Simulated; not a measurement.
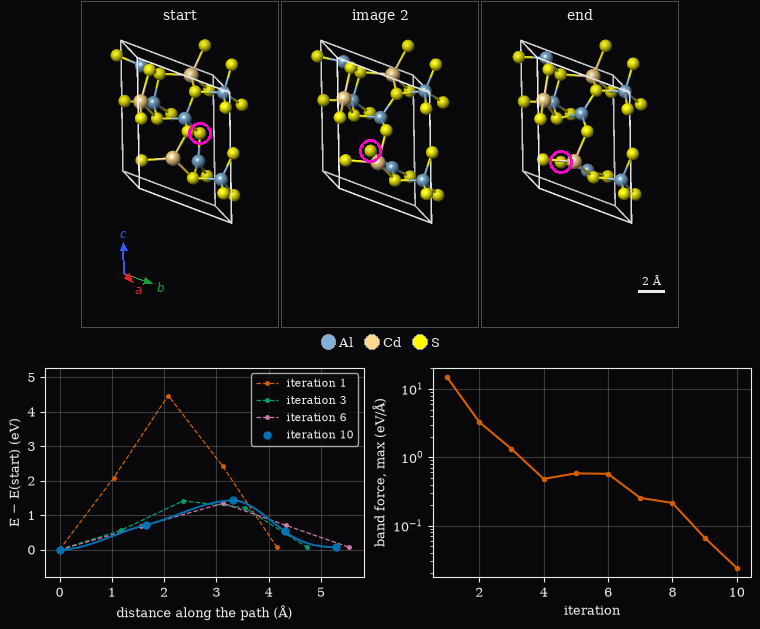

A nudged-elastic-band calculation for a defect cell of composition Al6Cd3S11 (cell charge +2) with an S vacancy (20 atoms in the cell). Images are numbered from 0 (start) to 4 (end). The plot follows the band through its iterations. Style: ball-and-stick. Shown: the simulation cell (origin moved), slightly off an axis. The moving atom is ringed, with any periodic copies. Bonds to atoms that aren't drawn are left out.

These are results of an electronic-structure code, DFT PBE, scalar-relativistic, plane waves, PAW, not measurements.

The input:
```yaml
crystal:
  lattice:
    - [2.8175422619, -2.8175422619, -5.1369389462]
    - [-5.6350845237, -5.6350845237, 0.0]
    - [-2.8175422619, 8.4526267856, -5.1369389462]
  atoms:
    - { symbol: Al, position: [0.211125225, 0.5026907942, 0.3717540364] }
    - { symbol: Al, position: [0.8367427083, 0.0884160755, 0.6596971736] }
    - { symbol: Al, position: [0.4934963049, 0.7406156622, 0.9978056792] }
    - { symbol: Al, position: [-0.0090460127, -0.0619153587, -0.0763979881] }
    - { symbol: Al, position: [0.674143511, 0.6662733983, 0.3375289701] }
    - { symbol: Al, position: [0.3385290043, 0.3400435034, 0.6723972129] }
    - { symbol: Cd, position: [0.5836535327, 0.1598172588, 0.3529668489] }
    - { symbol: Cd, position: [0.3505326337, 0.8587512554, 0.674126444] }
    - { symbol: Cd, position: [0.0138098581, 0.4728810949, -0.0032914539] }
    - { symbol: S, position: [0.4818444032, 0.3929554114, 0.2496947579] }
    - { symbol: S, position: [0.1543551117, 0.0699204097, 0.5764074764] }
    - { symbol: S, position: [0.812532118, 0.7016999612, 0.9159474226] }
    - { symbol: S, position: [0.9963810986, 0.6308092747, 0.2644654318] }
    - { symbol: S, position: [0.6712817298, 0.3114947354, 0.6105043737] }
    - { symbol: S, position: [0.3322967235, 0.964768705, 0.9437356794] }
    - { symbol: S, position: [0.8169308791, 0.1648449403, 0.8985611958] }
    - { symbol: S, position: [0.4863706949, 0.8348280991, 0.2367029587] }
    - { symbol: S, position: [0.1588273562, 0.5332989894, 0.5874404858] }
    - { symbol: S, position: [0.7023143914, 0.7981959306, 0.5768890152] }
    - { symbol: S, position: [0.3675479275, 0.4508389212, 0.9117464757] }
total_charge: 2
basis:
  ecutwfc: 420
kpoints:
  mp_grid: { grid: [4, 4, 4] }
hamiltonian:
  xc: pbe
scf:
  occupations: { method: gaussian, width: 0.05 }
output:
  forces: true
neb:
  images: 3
  f_tol: 0.05
  max_iterations: 60
  order_check: false
  final_atoms:
    - { symbol: Al, position: [0.1419768943, 0.395491817, 0.2636168609] }
    - { symbol: Al, position: [0.8635134492, 0.0784559522, 0.6635068587] }
    - { symbol: Al, position: [0.4871203214, 0.7557775192, 1.009510709] }
    - { symbol: Al, position: [-0.0251156422, -0.0068799147, -0.0040242349] }
    - { symbol: Al, position: [0.6557945882, 0.6717160572, 0.3317585286] }
    - { symbol: Al, position: [0.3986509361, 0.2942403278, 0.7045952091] }
    - { symbol: Cd, position: [0.6491164919, 0.1621912546, 0.3370339566] }
    - { symbol: Cd, position: [0.4037445148, 0.8825136311, 0.6988279033] }
    - { symbol: Cd, position: [-0.0358787315, 0.5012609607, -0.012862328] }
    - { symbol: S, position: [0.4798451132, 0.3985415459, 0.2575022766] }
    - { symbol: S, position: [0.1822409319, 0.0617857013, 0.5781524488] }
    - { symbol: S, position: [0.7872696839, 0.7283953456, 0.9071066278] }
    - { symbol: S, position: [0.9866194333, 0.6399387916, 0.2627558828] }
    - { symbol: S, position: [0.6943173067, 0.3012765082, 0.610573588] }
    - { symbol: S, position: [0.3101391915, 0.9587809701, 0.9423443771] }
    - { symbol: S, position: [0.813479927, 0.1754218289, 0.8965465496] }
    - { symbol: S, position: [0.4713962645, 0.8527219287, 0.2463915783] }
    - { symbol: S, position: [0.0103440548, 0.1285605842, 0.2393204565] }
    - { symbol: S, position: [0.7227576274, 0.7874949204, 0.5728308734] }
    - { symbol: S, position: [0.3423586888, 0.4681406462, 0.9224694369] }
```

Launched with:
```bash
dft run input.yaml --threads 4 --pin off --max-ram 9216MiB --backend cpu --events-out ev --progress --plain --runs-dir out
```

### Did the band converge, and can the barrier be trusted?

The run is converged, with reservations. The band converged in 10 iterations. The largest component of the band force went from 15 to 0.024 eV/Å. The climbing image converged on the top of the path. Its curvatures weren't checked. The first iteration put the highest image at 4.47 eV. The highest point, image 2, lies 1.43 eV above the start and 1.36 eV above the end; the end is at +0.07 eV relative to the start.

Limits of the set-up: the periodic images lie only 6.5 Å apart, so the values are limited by the cell's size; the cell is charged, on a uniform background, and energies carry no finite-size correction.

Cost: 13 min on 4 threads of INTEL(R) XEON(R) PLATINUM 8581C CPU @ 2.30GHz (Emerald Rapids), on a shared host, peak memory 4.6 GiB.
